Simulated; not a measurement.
System: ZnSe.

Input file:

```
crystal:
  lattice:
    - [4.2058644041, 0.0, 0.0]
    - [0.0, 4.2058644041, 0.0]
    - [0.0, 0.0, 5.7754702926]
  atoms:
    - { symbol: Zn, position: [0.0, 0.0, 0.0] }
    - { symbol: Zn, position: [0.5, 0.5, 0.0] }
    - { symbol: Se, position: [0.0, 0.5, 0.268167705] }
    - { symbol: Se, position: [0.5, 0.0, 0.731832295] }
basis:
  ecutwfc: 520.0
kpoints:
  mp_grid: { grid: [8, 8, 6] }
hamiltonian:
  xc: pbesol
  pseudopotentials: { kind: paw, paw: { folder: soft_1 } }
scf:
  occupations: { method: gaussian, width: 0.05 }
output:
  forces: true
  stress: true
  eigenvalues: true
  write_density: true
  write_potential: true
  elf: true
  volumetric_format: npy
```

Command:

```sh
dft run input.yaml --threads 1 --pin off --max-ram 2048MiB --backend cpu --events-out ev --progress --plain --runs-dir out
```

Below, planes, directions and counts refer to the conventional cell (a = 4.21 Å, b = 4.21 Å, c = 5.78 Å, α = 90.00°, β = 90.00°, γ = 90.00°).

Space group P4/nmm; a structure from a database of computed crystals, not necessarily the ambient phase; changed on purpose from its base cell (shift of Se3 along [0 0 1], its symmetry partners moved alike: +0.000 A in the relaxed cell; volume per atom at fixed shape 25.5410); not relaxed (largest force 1.1 eV/Å); computed pressure about −6 GPa in this cell; PAW files of the earlier set (soft_1).

All numbers below come from DFT PBEsol, scalar-relativistic, plane waves, PAW.

Question: What can the converged valence pseudo-density and electron localisation function tell about the bonding?

Answer: Zn–Se (2.61 Å): ρ at the midpoint is about 0.35 e/Å³; the ELF is about 0.55 at the midpoint.

Question: Does the calculation give a band gap?

Answer: It is gapped, with a Kohn–Sham gap of 1.5 eV at the computed k-points, an upper bound to the gap of this method.

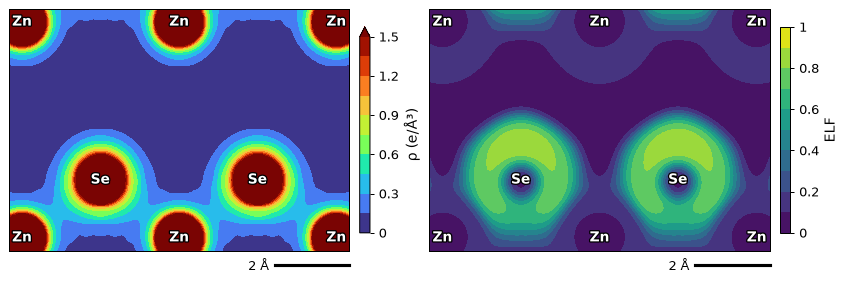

Computed valence pseudo-density and electron localisation function on the (010) plane of the conventional cell, in this order. 

In a PAW calculation such maps are meaningful between the atoms, not at the nuclei.

Cost: the PBEsol single point behind this (4 atoms in its input) took 17 s of wall time on one thread of Intel Xeon Platinum 8375C (Ice Lake), with a peak memory of 0.56 GiB. The host was shared, so the time is rough. The program was a development build.
